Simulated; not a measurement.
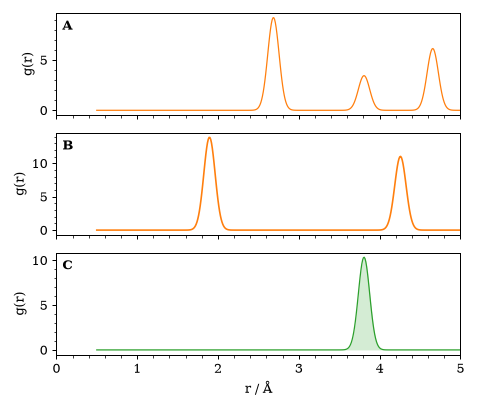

Calculated partial radial distribution functions of WO3, each distance broadened by a Gaussian of σ = 0.07 Å. It is based on the input geometry of an electronic-structure calculation (not necessarily at equilibrium).

Space group Pm-3m (No. 221). a = 3.806 Å, b = 3.806 Å, c = 3.806 Å, α = 90.00°, β = 90.00°, γ = 90.00°
```
atom  site  symmetry       x       y       z
   W    1a      m-3m  0.0000  0.0000  0.0000
   O    3d    4/mm.m  0.0000  0.0000  0.5000
```

> The panels are unlabelled. Name the pair for each.

panel A is O–O (first distance 2.69 Å); panel B is W–O (first distance 1.90 Å); panel C is W–W (first distance 3.81 Å).

> Tabulate the first and second shells, merging distances less than 0.12 Å apart and averaging over sites.

| pair | first shell (Å) | neighbours in it | second shell (Å) | neighbours in the second |
| --- | --- | --- | --- | --- |
| O–O | 2.69 | 8 O per O | 3.81 | 6 |
| W–O | 1.90 | 6 O per W | 4.26 | 24 |
| W–W | 3.81 | 6 W per W | beyond the range | – |

Run time: the PBE single point behind this (4 atoms in its input) took 2.5 s of wall time on one thread (processor not recorded). Command: `dft run input.yaml --threads 1 --pin off --max-ram 1228MiB --backend cpu --events-out ev --progress --plain --runs-dir out`. The program was a development build.
